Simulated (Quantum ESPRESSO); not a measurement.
## Run report: MgO2, single-point calculation (part 2 of 2)

MgO2 (12 atoms in the cell); Kohn-Sham DFT of a periodic cell, PBE, SSSP 1.3 efficiency PBE, no spin polarisation (Quantum ESPRESSO 7.5); cutoff 748.31 eV, 6×6×6 k-mesh, fermi-dirac of 0.05 eV. The structure derives from a Materials Project entry. The volume is scaled by 0.96.

Geometry of the input (Å; fractional positions):
```
4.7634  0.0000  0.0000
0.0000  4.7634  0.0000
0.0000  0.0000  4.7634
Mg 0.0000  0.0000  0.0000
Mg 0.5000  0.0000  0.5000
Mg 0.5000  0.5000  0.0000
Mg 0.0000  0.5000  0.5000
O  0.5894  0.9106  0.0894
O  0.9106  0.0894  0.5894
O  0.0894  0.5894  0.9106
O  0.4106  0.4106  0.4106
O  0.5894  0.5894  0.5894
O  0.9106  0.4106  0.0894
O  0.0894  0.9106  0.4106
O  0.4106  0.0894  0.9106
```

The program's output, continued
```
   -15.5342 -14.8213 -14.8212 -14.7635  -8.9309  -8.9088  -8.9000  -8.5368
    -0.5600  -0.2622  -0.1425   0.0777   0.6895   0.9644   1.0561   1.2513
     1.5302   2.2627   2.3249   2.3714   4.1694   4.2503   4.3157   5.3160
     5.3811   5.3940   5.7384   5.7920  10.2830  10.5665  10.6253  10.6428
    13.5449  16.7987  16.8659  17.1451  17.7508  17.8531

          k = 0.0000 0.1667 0.3333 (  5040 PWs)   bands (ev):

   -15.3868 -14.9748 -14.7979 -14.7643  -8.9285  -8.9004  -8.8533  -8.6395
    -0.7430  -0.4863  -0.2648  -0.0206   0.8688   1.0429   1.0507   1.5152
     1.7384   2.0499   2.1141   2.3145   4.5801   4.5986   4.6979   5.2693
     5.2983   5.4644   5.5313   5.7419  10.1052  10.4139  10.5087  10.5719
    14.2827  16.1479  16.6859  16.9833  17.7552  18.1600

          k = 0.0000 0.1667-0.5000 (  5022 PWs)   bands (ev):

   -15.1824 -15.1824 -14.7754 -14.7754  -8.9138  -8.9138  -8.7582  -8.7582
    -0.7218  -0.7218  -0.1668  -0.1668   0.8798   0.8798   1.4601   1.4601
     1.9530   1.9530   2.1029   2.1029   4.9193   4.9193   5.0584   5.0584
     5.1536   5.1536   5.6511   5.6511  10.1675  10.1675  10.5136  10.5136
    15.2046  15.2046  16.7347  16.7347  18.0590  18.0591

          k = 0.0000 0.3333 0.3333 (  5011 PWs)   bands (ev):

   -15.2604 -14.9195 -14.9194 -14.7973  -8.9254  -8.8833  -8.8694  -8.7246
    -0.8154  -0.5173  -0.3983  -0.1167   0.9298   1.2074   1.2504   1.3708
     1.7544   1.9846   2.1608   2.2164   4.7176   4.9036   4.9570   5.3109
     5.3263   5.3911   5.5094   5.5369  10.1085  10.3485  10.4609  10.5173
    14.7272  16.0849  16.2409  16.7765  17.8638  18.0824

          k = 0.0000 0.3333-0.5000 (  5018 PWs)   bands (ev):

   -15.0888 -15.0888 -14.8528 -14.8528  -8.9036  -8.9036  -8.8181  -8.8181
    -0.6919  -0.6919  -0.3272  -0.3272   0.9783   0.9783   1.6097   1.6097
     1.8522   1.8522   2.0487   2.0487   5.0132   5.0132   5.2005   5.2005
     5.2661   5.2661   5.4696   5.4696  10.2462  10.2462  10.4239  10.4239
    15.4475  15.4475  16.3424  16.3424  18.1358  18.1359

          k = 0.0000-0.5000-0.5000 (  5056 PWs)   bands (ev):

   -14.9668 -14.9668 -14.9668 -14.9668  -8.8731  -8.8731  -8.8731  -8.8731
    -0.5569  -0.5569  -0.5569  -0.5569   1.3352   1.3352   1.3352   1.3352
     1.9446   1.9446   1.9446   1.9446   5.1599   5.1599   5.1599   5.1599
     5.3612   5.3612   5.3612   5.3612  10.3308  10.3308  10.3308  10.3308
    15.8469  15.8469  15.8469  15.8469  18.2115  18.2115

          k = 0.1667 0.1667 0.1667 (  5058 PWs)   bands (ev):

   -15.4833 -14.8162 -14.8149 -14.8149  -8.9232  -8.9232  -8.8858  -8.5768
    -0.6953  -0.1717  -0.1334  -0.1334   0.8608   0.8608   1.1040   1.4294
     1.4294   2.1980   2.3358   2.3358   4.2417   4.4476   4.4476   5.3191
     5.3928   5.3928   5.7254   5.7254  10.1492  10.5895  10.5895  10.6109
    13.7748  16.7081  16.7081  17.1426  17.6464  17.9581

          k = 0.1667 0.1667 0.3333 (  5029 PWs)   bands (ev):

   -15.3433 -14.9570 -14.8037 -14.8029  -8.9293  -8.9125  -8.8567  -8.6746
    -0.8072  -0.4940  -0.1558  -0.0350   0.7149   0.9277   1.3722   1.3861
     1.6566   2.0462   2.2037   2.3377   4.5518   4.7585   4.7852   5.2446
     5.3230   5.4834   5.5126   5.6772  10.0669  10.4112  10.5495  10.5731
    14.3933  16.0734  16.5995  16.9271  17.6391  18.0462

          k = 0.1667 0.1667-0.5000 (  5000 PWs)   bands (ev):

   -15.1507 -15.1507 -14.7973 -14.7973  -8.9207  -8.9207  -8.7818  -8.7818
    -0.7428  -0.7428  -0.0812  -0.0812   0.7572   0.7572   1.5501   1.5501
     1.7860   1.7860   2.2456   2.2456   4.9078   4.9078   5.0893   5.0893
     5.2295   5.2295   5.5953   5.5953  10.1835  10.1835  10.5381  10.5381
    15.2186  15.2186  16.6626  16.6626  17.8738  17.8738

          k = 0.1667 0.3333 0.3333 (  5009 PWs)   bands (ev):

   -15.2253 -14.9129 -14.9120 -14.8231  -8.9334  -8.9104  -8.8737  -8.7584
    -0.8216  -0.4057  -0.3402  -0.0135   0.6090   1.0305   1.1408   1.6115
     1.8303   1.8655   2.2761   2.2913   4.7260   4.9625   4.9888   5.2452
     5.3571   5.3878   5.4934   5.5050  10.1074  10.4324  10.4901  10.5559
    14.7832  16.0083  16.1767  16.6297  17.6383  18.0969

          k = 0.1667 0.3333-0.5000 (  5024 PWs)   bands (ev):

   -15.0667 -15.0667 -14.8616 -14.8616  -8.9207  -8.9207  -8.8429  -8.8429
    -0.6577  -0.6577  -0.1833  -0.1833   0.7416   0.7416   1.4954   1.4954
     1.8891   1.8891   2.2259   2.2259   5.0093   5.0093   5.1870   5.1870
     5.2846   5.2846   5.4390   5.4390  10.2856  10.2856  10.5004  10.5004
    15.4231  15.4231  16.2561  16.2561  17.9100  17.9100

          k = 0.1667-0.5000-0.5000 (  5028 PWs)   bands (ev):

   -14.9593 -14.9593 -14.9593 -14.9593  -8.8969  -8.8969  -8.8969  -8.8969
    -0.4585  -0.4585  -0.4585  -0.4585   1.1016   1.1016   1.1016   1.1016
     2.1095   2.1095   2.1095   2.1095   5.1575   5.1575   5.1575   5.1575
     5.3301   5.3301   5.3301   5.3301  10.4081  10.4081  10.4081  10.4081
    15.7890  15.7890  15.7890  15.7890  18.0777  18.0777

          k = 0.3333 0.3333 0.3333 (  5022 PWs)   bands (ev):

   -15.1318 -14.8991 -14.8979 -14.8979  -8.9431  -8.9431  -8.9007  -8.8347
    -0.7360  -0.1778  -0.1296  -0.1296   0.6192   0.6192   0.8184   1.5243
     2.0013   2.0013   2.3698   2.3698   4.8214   5.0911   5.0911   5.1960
     5.3272   5.3272   5.4259   5.4259  10.2208  10.5358  10.5358  10.5864
    15.0236  15.9295  15.9295  16.2873  17.5437  18.0768

          k = 0.3333 0.3333-0.5000 (  5018 PWs)   bands (ev):

   -15.0104 -15.0104 -14.8912 -14.8912  -8.9480  -8.9480  -8.8991  -8.8991
    -0.4942  -0.4942   0.0810   0.0810   0.3903   0.3903   1.1132   1.1132
     2.1316   2.1316   2.3670   2.3670   5.0308   5.0308   5.2056   5.2056
     5.2725   5.2725   5.3587   5.3587  10.4163  10.4163  10.5942  10.5942
    15.4683  15.4683  16.0179  16.0179  17.7417  17.7417

          k = 0.3333-0.5000-0.5000 (  4988 PWs)   bands (ev):

   -14.9441 -14.9441 -14.9441 -14.9441  -8.9444  -8.9444  -8.9444  -8.9444
    -0.1846  -0.1846  -0.1846  -0.1846   0.6723   0.6723   0.6723   0.6723
     2.3245   2.3245   2.3245   2.3245   5.1324   5.1324   5.1324   5.1324
     5.2906   5.2906   5.2906   5.2906  10.5592  10.5592  10.5592  10.5592
    15.6999  15.6999  15.6999  15.6999  17.8389  17.8389

          k =-0.5000-0.5000-0.5000 (  5040 PWs)   bands (ev):

   -14.9365 -14.9365 -14.9365 -14.9365  -8.9680  -8.9680  -8.9680  -8.9680
     0.1746   0.1746   0.1746   0.1746   0.2575   0.2575   0.2575   0.2575
     2.4104   2.4104   2.4104   2.4104   5.1062   5.1062   5.1062   5.1062
     5.2857   5.2857   5.2857   5.2857  10.6329  10.6329  10.6329  10.6329
    15.6695  15.6695  15.6695  15.6695  17.7185  17.7185

          k = 0.0000 0.3333 0.1667 (  5040 PWs)   bands (ev):

   -15.3868 -14.9748 -14.7978 -14.7643  -8.9244  -8.9130  -8.8455  -8.6386
    -0.7361  -0.5894  -0.1415  -0.0375   0.9093   1.0762   1.1022   1.4463
     1.5508   2.0578   2.1835   2.3657   4.4869   4.6815   4.7001   5.2591
     5.2689   5.4962   5.5448   5.7383  10.1143  10.3329  10.5748  10.5857
    14.2668  16.0726  16.7901  17.0152  17.7303  18.0213

          k = 0.0000-0.5000 0.1667 (  5022 PWs)   bands (ev):

   -15.1824 -15.1824 -14.7753 -14.7753  -8.9174  -8.9174  -8.7543  -8.7543
    -0.7599  -0.7599  -0.1276  -0.1276   1.0475   1.0475   1.2725   1.2725
     1.8159   1.8159   2.2653   2.2653   4.8580   4.8580   5.0803   5.0803
     5.1733   5.1733   5.6662   5.6662  10.1434  10.1434  10.5439  10.5439
    15.1588  15.1588  16.8099  16.8099  17.9144  17.9145

          k = 0.0000-0.5000 0.3333 (  5018 PWs)   bands (ev):

   -15.0888 -15.0888 -14.8527 -14.8527  -8.9098  -8.9098  -8.8116  -8.8116
    -0.7416  -0.7416  -0.2747  -0.2747   1.1053   1.1053   1.5303   1.5303
     1.6276   1.6276   2.2288   2.2288   4.9381   4.9381   5.2381   5.2381
     5.2919   5.2919   5.4772   5.4772  10.2029  10.2029  10.4737  10.4737
    15.3684  15.3684  16.4543  16.4543  17.9047  17.9048

          k =-0.1667-0.5000 0.3333 (  5024 PWs)   bands (ev):

   -15.0667 -15.0667 -14.8616 -14.8616  -8.9242  -8.9242  -8.8393  -8.8393
    -0.6814  -0.6814  -0.1578  -0.1578   0.7768   0.7768   1.4694   1.4694
     1.8163   1.8163   2.2909   2.2909   4.9674   4.9674   5.1953   5.1953
     5.3235   5.3235   5.4314   5.4314  10.2639  10.2639  10.5255  10.5255
    15.3780  15.3780  16.3178  16.3178  17.8230  17.8230

     the Fermi energy is     7.8602 ev

!    total energy              =    -468.12038158 Ry
     total all-electron energy =     -2807.112356 Ry
     estimated scf accuracy    <          4.9E-10 Ry
     smearing contrib. (-TS)   =       0.00000000 Ry
     internal energy E=F+TS    =    -468.12038158 Ry

     The total energy is F=E-TS. E is the sum of the following terms:
     one-electron contribution =     -83.27253526 Ry
     hartree contribution      =      79.26182551 Ry
     xc contribution           =     -66.75875989 Ry
     ewald contribution        =    -195.99356349 Ry
     one-center paw contrib.   =    -201.35734845 Ry

     convergence has been achieved in  10 iterations

     Forces acting on atoms (cartesian axes, Ry/au):

     atom    1 type  1   force =     0.00000000    0.00000000   -0.00000000
     atom    2 type  1   force =     0.00000000    0.00000000    0.00000000
     atom    3 type  1   force =     0.00000000    0.00000000    0.00000000
     atom    4 type  1   force =    -0.00000000    0.00000000   -0.00000000
     atom    5 type  2   force =     0.00533510   -0.00533510    0.00533510
     atom    6 type  2   force =    -0.00533510    0.00533510    0.00533510
     atom    7 type  2   force =     0.00533510    0.00533510   -0.00533510
     atom    8 type  2   force =    -0.00533510   -0.00533510   -0.00533510
     atom    9 type  2   force =     0.00533510    0.00533510    0.00533510
     atom   10 type  2   force =    -0.00533510   -0.00533510    0.00533510
     atom   11 type  2   force =     0.00533510   -0.00533510   -0.00533510
     atom   12 type  2   force =    -0.00533510    0.00533510   -0.00533510

     Total force =     0.026137     Total SCF correction =     0.000027

     Computing stress (Cartesian axis) and pressure

          total   stress  (Ry/bohr**3)                   (kbar)     P=      123.58
   0.00084008   0.00000000   0.00000000          123.58        0.00        0.00
   0.00000000   0.00084008   0.00000000            0.00      123.58        0.00
   0.00000000   0.00000000   0.00084008            0.00        0.00      123.58

=------------------------------------------------------------------------------=
   JOB DONE.
=------------------------------------------------------------------------------=
```

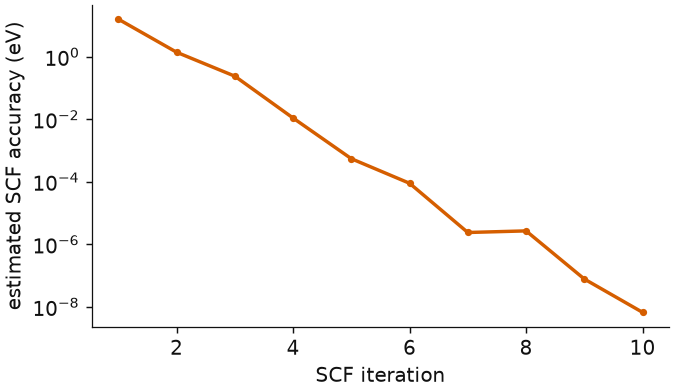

Figure 1. Convergence of the self-consistent field: estimated SCF accuracy against the iteration. The field takes 10 iterations in all.

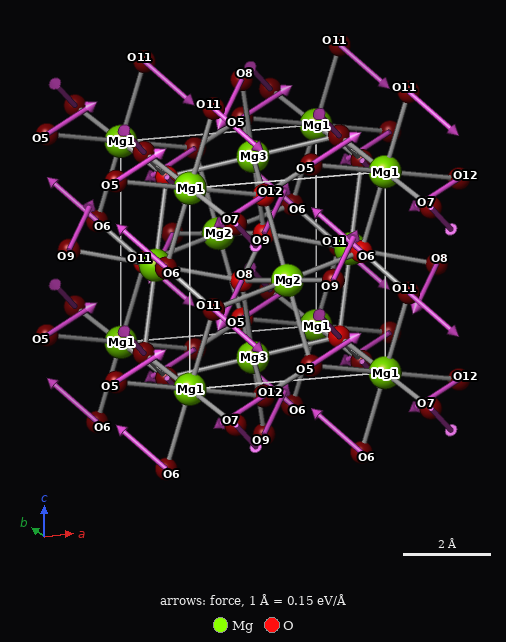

Figure 2. Forces on the atoms as pink arrows (ball-and-stick view of the cell of the calculation, seen slightly off an axis; neighbours outside the cell are drawn fainter; atoms are numbered from 1 in the order of the input). The largest act on all 8 O atoms (0.24 eV/Å). The geometry is not a stationary point of this energy.

The PBE single point behind this (12 atoms in its input) took 52 s of wall time on 2 MPI ranks of Arm Neoverse V2. Command: `OMP_NUM_THREADS=1 mpirun -n 2 pw.x -nk 2 -in pw.in > pw.out`. The host was shared, so the time is rough.
